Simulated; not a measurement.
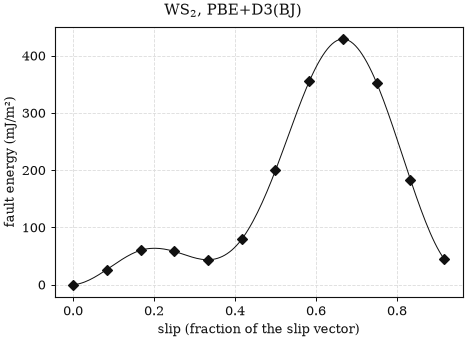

Plotted: fault energy against slip for WS₂, space group P6_3/mmc (No. 194).

The given structure:
```xyz
6
Lattice="-3.1542 0.0000 0.0000 -1.5771 -2.7316 0.0000 0.0000 0.0000 12.1399" Properties=species:S:1:pos:R:3 pbc="T T T"
W    -1.5771   -0.9105    3.0350
W    -3.1542   -1.8211    9.1049
S    -1.5771   -0.9105    7.5302
S    -3.1542   -1.8211    1.4603
S    -1.5771   -0.9105   10.6796
S    -3.1542   -1.8211    4.6097
```

Method: rigid slide of a crystal across a plane by tilting cell vector c, one fault a cell, unrelaxed, by plane-wave density functional theory with PAW datasets, free energies less that of the undisturbed cell; scalar-relativistic. Level: PBE with D3(BJ), no spin polarisation.

wave cutoff 420 eV; k mesh 10×10×3; occupations Gaussian; smearing width 0.05 eV; k shift (0, 0, 0) (mesh steps); start relaxed; height of the cut 0 (fraction of cell vector c); slip vector (1, 1) (multiples of cell vectors a and b).

> How high is the barrier to slip, and is there a metastable fault?

The highest fault energy among the points, a lower bound to the barrier to rigid slip along this vector, is 429 mJ/m² at slip 0.667; a local minimum of 43.6 mJ/m² at slip 0.333 lies on this line, which needn't make it a metastable fault.

> What does the calculation give for the spacing at cut?

2.92 Å.

Limits of the calculation: odd k mesh can miss points on the zone edge.

Time and hardware: 12 of the runs behind this (PBE+D3(BJ) single point; inputs of 6 atoms) took 3.2 to 7.7 s of wall time each (median 7.5 s), on 2 threads of Arm Neoverse V2. Launch command: `dft run input.yaml --threads 2 --pin off --max-ram 5120MiB --backend cpu --events-out ev --progress --plain --runs-dir out`. The hosts were shared, so the times are rough. The program was a development build.
